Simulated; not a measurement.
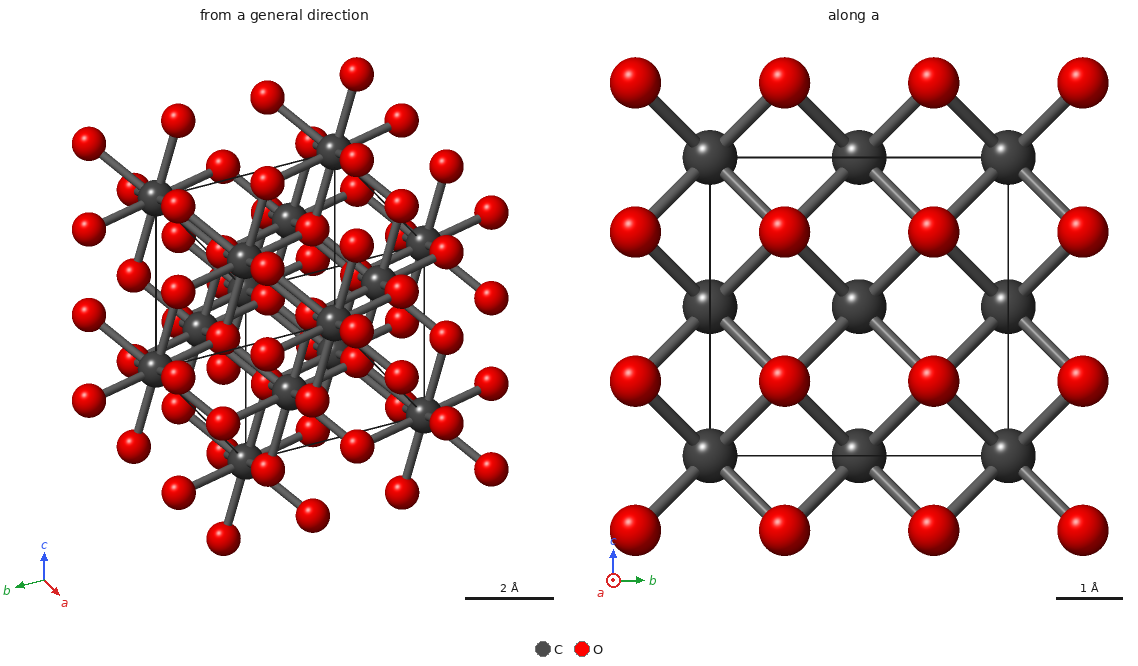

Figure: ball-and-stick view from a general direction and along the a axis. The outline marks the conventional unit cell. Some atoms of the next cells are drawn as well.

Edges and angles: a = 4.556 Å, b = 4.556 Å, c = 4.556 Å, α = 90.00°, β = 90.00°, γ = 90.00°.

Bond cut-offs: C–O up to 2.27 Å (cut-off distances).

The composition is CO2.

To which lattice type does it belong?

Answer. Face-centred cubic.

Determine the space group.

Answer. Fm-3m (No. 225), with C on 4a and O on 8c.

Give the prototype.

Answer. Fluorite (CaF₂ type).

Which atoms are bonded to C?

Answer. Each C has eight O in a cubic arrangement at about 2.0 Å.

What is O bonded to?

Answer. Four C in a tetrahedral arrangement at about 2.0 Å.

How far does the bonding extend?

Answer. The bonds build a three-dimensional framework.

It derives from a structure listed in the Materials Project, with elements exchanged, so it need not be a known form of the compound. The cell was then strained or its atoms displaced on purpose. A calculation with the program used it as input.

At this level of theory the cell isn't at rest (stretched, at -6 GPa), so its distances can differ from those at equilibrium, the more so the softer the solid.

Cost: the PBE single point behind this (3 atoms in its input) needed 2.8 s of wall time on one thread (processor not recorded). Command: `dft run input.yaml --threads 1 --pin off --max-ram 1331MiB --backend cpu --events-out ev --progress --plain --runs-dir out`. The program was a development build.
